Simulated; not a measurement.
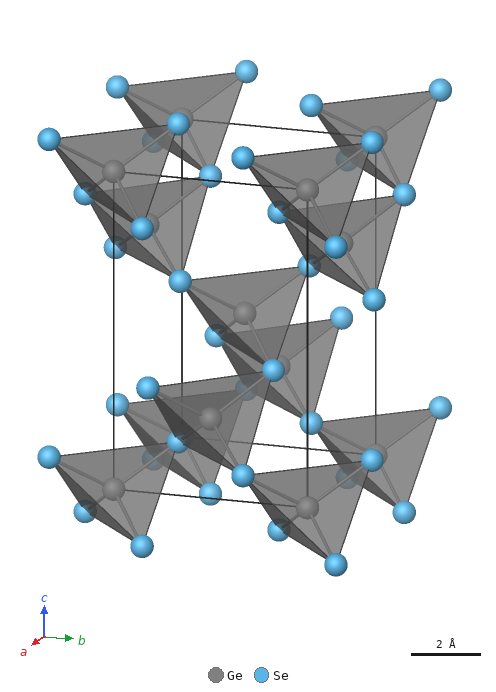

This is crystalline GeSe2 (set up in I-42d). A polyhedral model of the conventional cell (2 times the calculation's cell), seen slightly off an axis. Lengths and directions refer to the drawn axes.

These are results of an electronic-structure code, DFT PBE, scalar-relativistic, plane waves, PAW, not measurements. Set-up: plane-wave cutoff 420 eV; k-point mesh 6 × 6 × 6; occupations gaussian; smearing width 0.02 eV; no spin polarisation.

Change: Every germanium atom is replaced by tin, which gives SnSe2. Cell and atoms are relaxed again (to zero pressure within 0.1 GPa, forces under 0.01 eV/Å).

> Predict the response.

The volume per atom goes from 29.52 to 34.86 Å³. The drawn cell changes as follows: a = b 6.042 → 6.357 Å (+5.2 %), c 9.703 → 10.354 Å (+6.7 %); the volume changes by +18.1 %. The space group stays I-42d (No. 122).

Drawn alike, the variant:

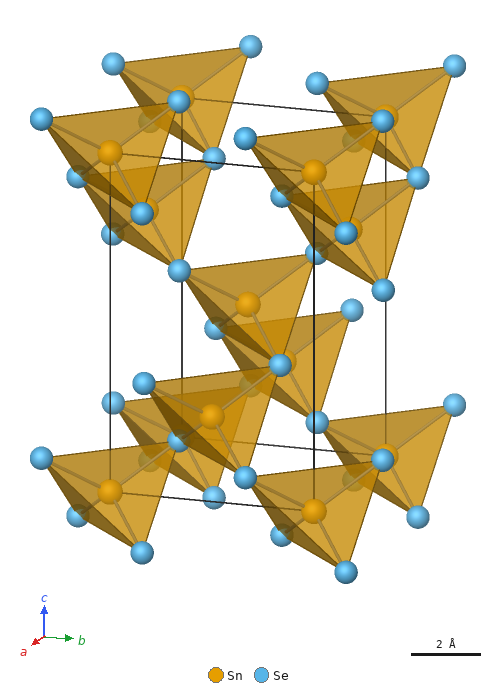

Timing: of two of the runs behind this (PBE cell relaxation; inputs of 6 atoms), the shorter took 38 s of wall time and the longer 69 s, on 1 to 4 threads of Arm Neoverse V1. The hosts were shared, so the times are rough. The program was a development build.
